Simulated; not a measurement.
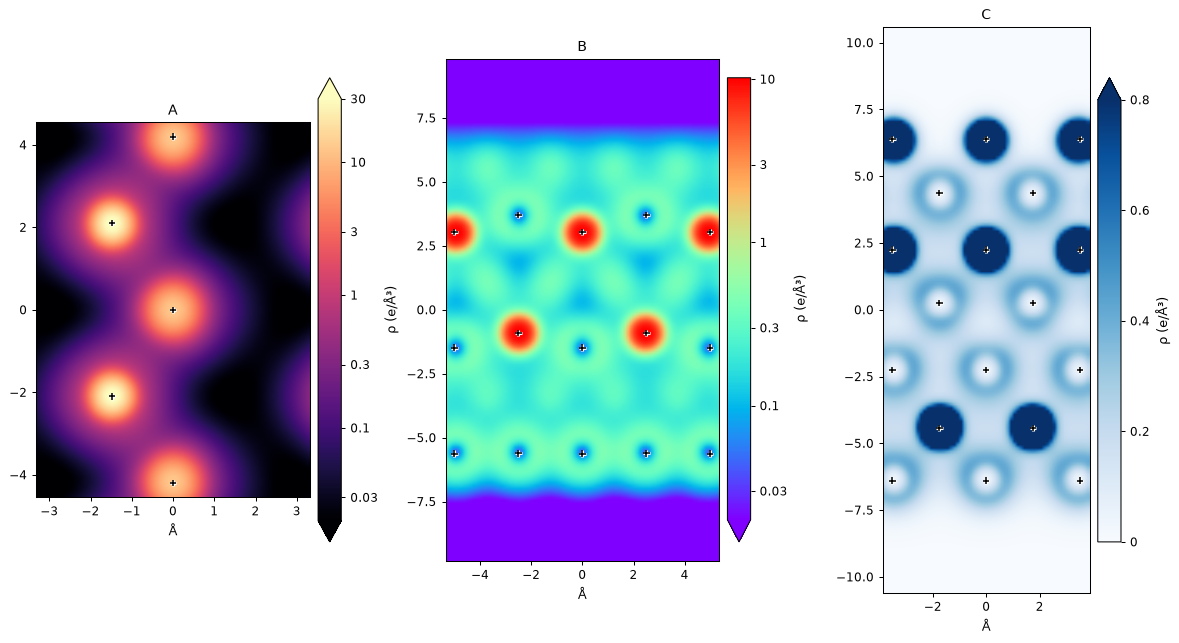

The valence pseudo-density of 3 systems, each on a plane through atoms (crosses mark nuclei in the plane).

Level of theory: DFT PBEsol, scalar-relativistic, plane waves, PAW.

System 1: InAs, the (110) plane of the conventional cell. Space group F-43m; computed pressure about 5 GPa in this cell.

```cif
data_structure
_symmetry_space_group_name_H-M 'P 1'
_symmetry_Int_Tables_number 1
_cell_length_a 5.9367
_cell_length_b 5.9367
_cell_length_c 5.9367
_cell_angle_alpha 90.000
_cell_angle_beta 90.000
_cell_angle_gamma 90.000
_cell_volume 209.24
loop_
_atom_site_label
_atom_site_type_symbol
_atom_site_fract_x
_atom_site_fract_y
_atom_site_fract_z
_atom_site_occupancy
In1 In 0.50000 0.50000 0.00000 1
In2 In 0.00000 0.50000 0.50000 1
In3 In 0.00000 0.00000 0.00000 1
In4 In 0.50000 0.00000 0.50000 1
As1 As 0.75000 0.75000 0.25000 1
As2 As 0.25000 0.75000 0.75000 1
As3 As 0.25000 0.25000 0.25000 1
As4 As 0.75000 0.25000 0.75000 1
```

System 2: TiSi2 (slab), the (110) plane of the calculation cell, a cut from vacuum to vacuum. Relaxed with some atoms or directions held in place (force components of up to 0.9 eV/Å remain); computed without spin polarisation.

System 3: Ti4Si8F (slab), the (010) plane of the calculation cell, a cut from vacuum to vacuum. Relaxed with some atoms or directions held in place (force components of up to 1.0 eV/Å remain); computed without spin polarisation.

```xyz
13
Lattice="3.5170 0.0000 0.0000 0.0000 3.5556 0.0000 0.0000 0.0000 30.3829" Properties=species:S:1:pos:R:3 pbc="T T T"
Si    0.0000    0.8889    8.4999
Si    1.7585    2.6667    8.5075
Ti    1.7585    0.8889   10.4730
Si    0.0000    2.6667   11.0402
Si    0.0000    0.8889   12.6414
Ti    1.7585    2.6667   13.2087
Si    1.7585    0.8889   15.1571
Si    0.0000    2.6667   15.1805
Ti    0.0000    0.8889   17.1499
Si    1.7585    2.6667   17.7138
Si    1.7585    0.8889   19.2725
Ti    0.0000    2.6667   20.0087
F     0.0000    0.8889   21.2914
```

**Match each panel to its system.**

Panel A is system 1, InAs: the plane holds In and As. In–As (2.57 Å): ρ is about 0.45 e/Å³ halfway. Panel B is system 2, TiSi2: the plane holds Si and Ti. Si–Si (2.50 Å): ρ is about 0.41 e/Å³ halfway. Panel C is system 3, Ti4Si8F: the plane holds Si, Ti and F.

Wall time of the runs: PBEsol cell relaxation (2 atoms), 44 s; PBEsol relaxation (2 runs, 12 to 13 atoms), 4.1 to 8.8 min each. They ran on one thread of AMD EPYC 7R43 (Zen 3) or Intel Xeon Platinum 8375C (Ice Lake). Launch command of the longest: `dft run input.yaml --threads 1 --pin off --max-ram 2560MiB --backend cpu --events-out ev --progress --plain --runs-dir out`. This isn't a like-for-like benchmark. The hosts were shared, and the program was a development build.
